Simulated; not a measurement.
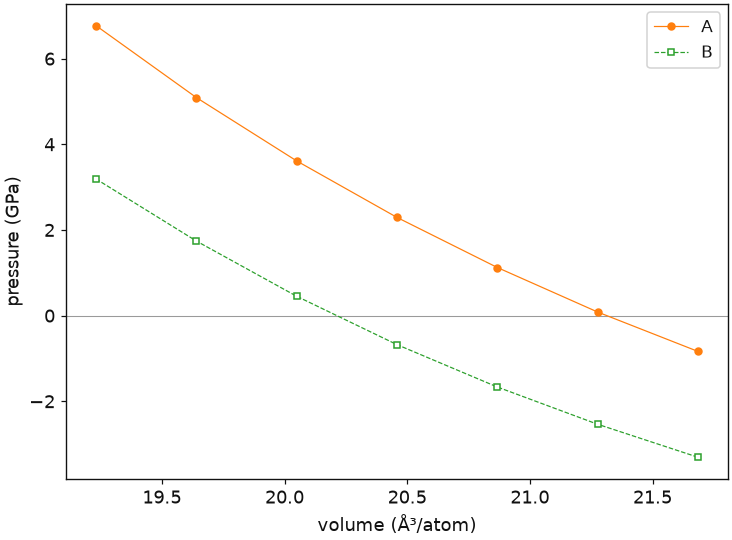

The plot gives the computed pressure against volume, with one curve for each functional, for AgCl (space group Fm-3m). The labels are replaced by letters. In alphabetical order the cases are: PBEsol; r2SCAN.

How it was computed, with an electronic-structure code: plane-wave DFT, no spin polarisation; energies at scaled volumes of the given cell, shape and fractions fixed, counted from the fit's minimum, third-order Birch-Murnaghan fit. All runs: no spin polarisation.

```
       setting        value
        k mesh        8×8×8
   occupations  Fermi–Dirac
smearing width      0.05 eV
    potentials   built-in PAW
```

### Which letter stands for which functional?

A: r2SCAN; B: PBEsol.

Run times: 16 timed runs behind this (inputs of 2 atoms) took 1.1 to 18 s of wall time each (median 2.4 s), on 2 threads of Intel Xeon Platinum 8259CL (Skylake/Cascade Lake). The hosts were shared with other jobs. The program was a development build.
